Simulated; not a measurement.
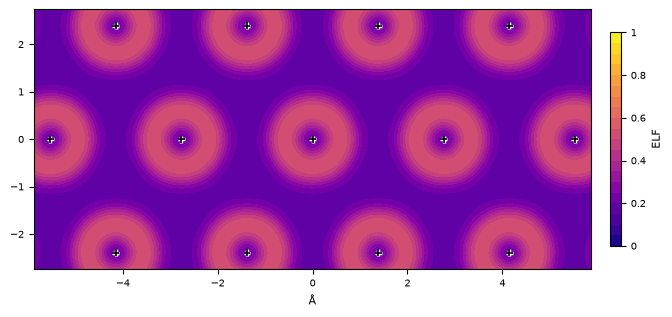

The ELF on a plane through atoms (crosses mark nuclei in the plane).

The calculation used DFT r2SCAN, scalar-relativistic, plane waves, PAW.

Candidates:
A. Pd, a = 3.91 Å, b = 3.91 Å, c = 3.91 Å, α = 90.00°, β = 90.00°, γ = 90.00°. Space group Fm-3m; a cell that goes back to a database of computed crystals (as listed there, or changed since), not necessarily the ambient phase.
B. TiO, a = 2.62 Å, b = 2.62 Å, c = 2.62 Å, α = 90.00°, β = 90.00°, γ = 90.00°. Space group Pm-3m; started from the caesium chloride_221 prototype, which need not be the ambient phase; computed without spin polarisation.

Which system is this?

Answer. Candidate A: Pd on the (111) plane of the conventional cell, which holds Pd. Pd–Pd (2.76 Å): the ELF is about 0.20 at the midpoint: no shared electron pair shows on this line.

Time and hardware: of two timed runs behind this (r2SCAN cell relaxation), the shorter took 2 s of wall time and the longer 17 s, on 1 to 8 threads of Intel Xeon 6975P-C (Granite Rapids). The hosts were shared, and the program was a development build.
